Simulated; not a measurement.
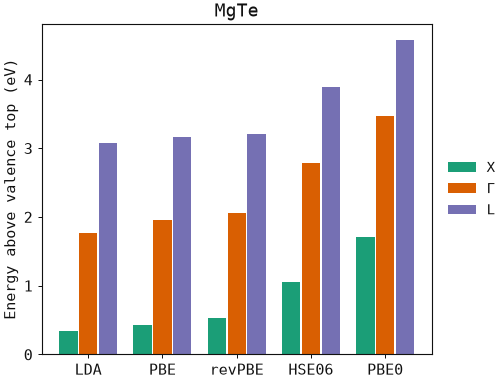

Lowest conduction level at each named k point, counted from the valence-band top at Γ, by several methods on one cell of rocksalt MgTe, space group Fm-3m (No. 225), 2 atoms in the primitive cell; cubic a = 6.023 Å. All runs are without spin-orbit coupling and carry no moments.

### Does HSE06 shift these levels rigidly from PBE?

The shifts are +0.62 eV at X, +0.83 eV at Γ and +0.73 eV at L: a spread of 0.21 eV on a mean of 0.73 eV, so one shift describes them only roughly.

### How do the methods rank at X?

From low to high: LDA 0.34, PBE 0.43, revPBE 0.53, HSE06 1.05, PBE0 1.71 eV.

### Do the methods agree on which of these conduction levels is lowest?

Yes: all put it at X.

| method | program | X (eV) | Γ (eV) | L (eV) |
| --- | --- | --- | --- | --- |
| LDA | unnamed code | 0.34 | 1.77 | 3.08 |
| PBE | unnamed code | 0.43 | 1.96 | 3.16 |
| revPBE | unnamed code | 0.53 | 2.06 | 3.21 |
| HSE06 | unnamed code | 1.05 | 2.79 | 3.89 |
| PBE0 | unnamed code | 1.71 | 3.47 | 4.58 |

Settings. LDA: built-in PAW, 8×8×8 k mesh, 420 eV cutoff, Fermi-Dirac smearing of 0.05 eV. PBE: built-in PAW, 8×8×8 k mesh, 420 eV cutoff, Fermi-Dirac smearing of 0.05 eV. revPBE: built-in PAW, 8×8×8 k mesh, 420 eV cutoff, Fermi-Dirac smearing of 0.05 eV. HSE06: built-in PAW, 6×6×6 k mesh, 420 eV cutoff, Fermi-Dirac smearing of 0.05 eV. PBE0: built-in PAW, 4×4×4 k mesh, 420 eV cutoff, Fermi-Dirac smearing of 0.05 eV.

These are five of the 6 methods that were run on this cell. Spin-orbit coupling is left out, which matters for Te. The usual form of MgTe is wurtzite or NiAs-type. LDA, revPBE, HSE06 and PBE0: the PAW data sets were made with another functional. LDA, GGA and most meta-GGA functionals understate gaps. HSE06: the k mesh is thin for exact exchange. PBE0: the k mesh is coarse, so the values aren't converged, least of all with exact exchange.

Wall time of the runs with 2 atoms in the input: PBE single point, 0.67 s on 2 threads; LDA single point, 1.1 s on 2 threads; revPBE cell relaxation, 3.4 s on 2 threads; PBE0 single point, 8.5 s on 2 threads; HSE06 single point, 12 s on one NVIDIA H100 GPU, with 2 threads. They ran on 2 threads of various AMD EPYC, Arm Neoverse and Intel Xeon processors, plus one NVIDIA H100 GPU for one of the runs. This isn't a like-for-like benchmark. The hosts were shared with other jobs. The program was a development build.
